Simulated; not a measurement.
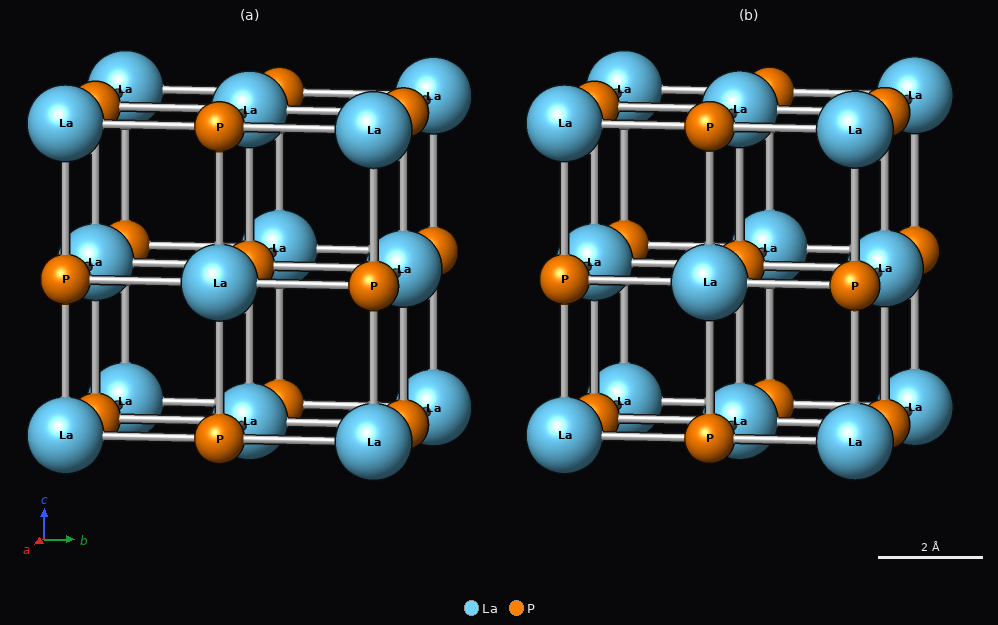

Left: solid LaP (built on the measured structure type) at its r2SCAN-relaxed geometry. Right: the same structure after one change, at the same scale. Style: ball-and-stick. Shown: the conventional cell (4 times the calculation's cell), slightly off an axis. Lengths and directions refer to the drawn axes.

Method: DFT, HSE06, plane waves, PAW. Set-up: plane-wave cutoff 420 eV; k-point mesh 6 × 6 × 6; occupations fermi dirac; smearing width 0.02 eV; no spin polarisation.

**Which change leads from the left to the right?**

The cell is strained by −5.7 % along b and none across it (volume −5.7 %). The atoms were relaxed with r2SCAN under that strain, and this is a single point on that geometry.

**How do the computed properties respond?**

It costs 50.6 meV per atom. The pressure goes from −0.9 to 4.7 GPa. The principal stresses (compression positive) are 12.4 GPa along b and 0.8 GPa across it. All forces vanish by symmetry. Some distances before and after: La–P 3.037 → 2.863 to 3.037 Å. The space group (tolerance 0.01 Å) goes from Fm-3m (No. 225) to I4/mmm (No. 139).

Timing: of two timed runs behind this (HSE06 single point; inputs of 2 atoms), the shorter took 47 s of wall time and the longer 49 s, on 4 threads of Arm Neoverse V1. The hosts were shared, so the times are rough. The program was a development build.
